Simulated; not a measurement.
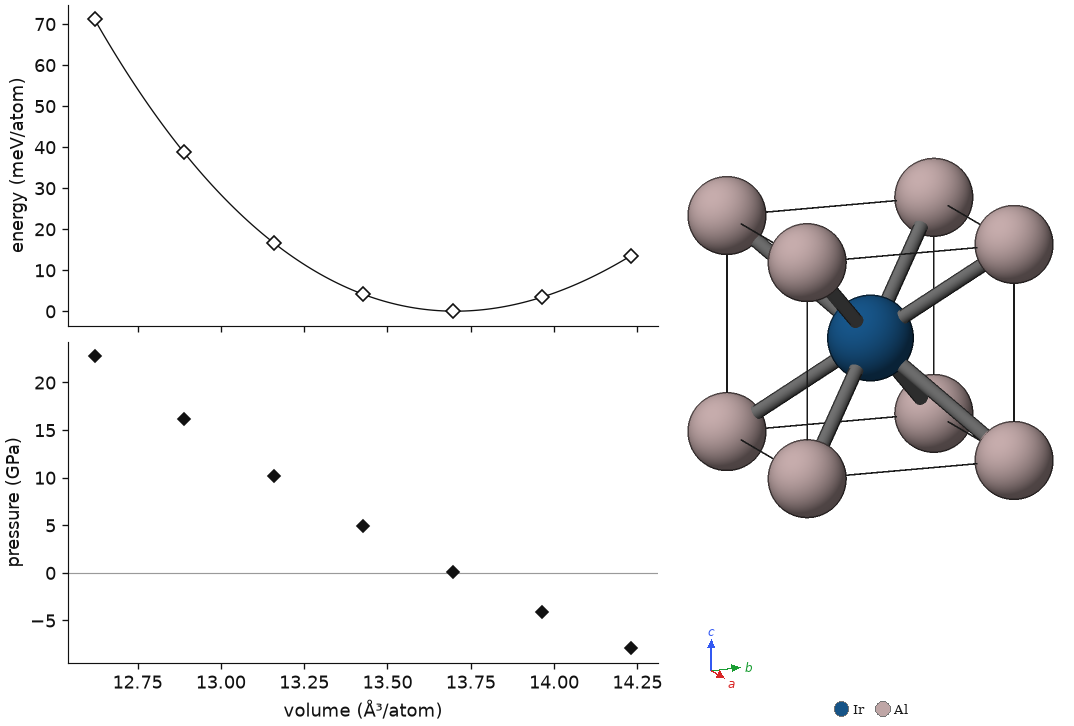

Plotted: energy and pressure against volume for AlIr, space group Pm-3m (No. 221). The conventional cell is drawn beside the plot.

Structure:
```cif
data_structure
_symmetry_space_group_name_H-M 'P 1'
_symmetry_Int_Tables_number 1
_cell_length_a 2.9946
_cell_length_b 2.9946
_cell_length_c 2.9946
_cell_angle_alpha 90.000
_cell_angle_beta 90.000
_cell_angle_gamma 90.000
_cell_volume 26.85
loop_
_atom_site_label
_atom_site_type_symbol
_atom_site_fract_x
_atom_site_fract_y
_atom_site_fract_z
_atom_site_occupancy
Ir1 Ir 0.50000 0.50000 0.50000 1
Al1 Al 0.00000 0.00000 0.00000 1
```

Calculation: plane-wave DFT, no spin polarisation; energies at scaled volumes of the given cell, shape and fractions fixed, counted from the fit's minimum, third-order Birch-Murnaghan fit. Level: PBE.

- k mesh: 9×9×9
- occupations: Fermi–Dirac
- smearing width: 0.05 eV
- potentials: built-in PAW
- wave cutoff: 420 eV
- density cutoff: 1680 eV

**How stiff is the solid, and where is its volume at rest?**

A third-order Birch–Murnaghan fit gives V0 = 13.70 Å³/atom, B0 = 229 GPa and B′ = 4.6.

**Read off the course of the pressure.**

It falls from 22.75 GPa at volume 12.62 Å³/atom to −7.93 GPa at 14.23 Å³/atom, and changes sign near 13.70 Å³/atom.

The computed values:

```csv
volume (Å³/atom),energy (meV/atom),pressure (GPa)
12.62,71.16,22.75
12.89,38.69,16.13
13.16,16.71,10.20
13.43,4.15,4.89
13.70,0.00,0.14
13.96,3.41,-4.12
14.23,13.57,-7.93
```

Cost: the PBE equation of state behind this (2 atoms in its input) took 6.9 s of wall time on 2 threads of Intel Xeon at 2.7 GHz. The host was shared with other jobs. The program was a development build.
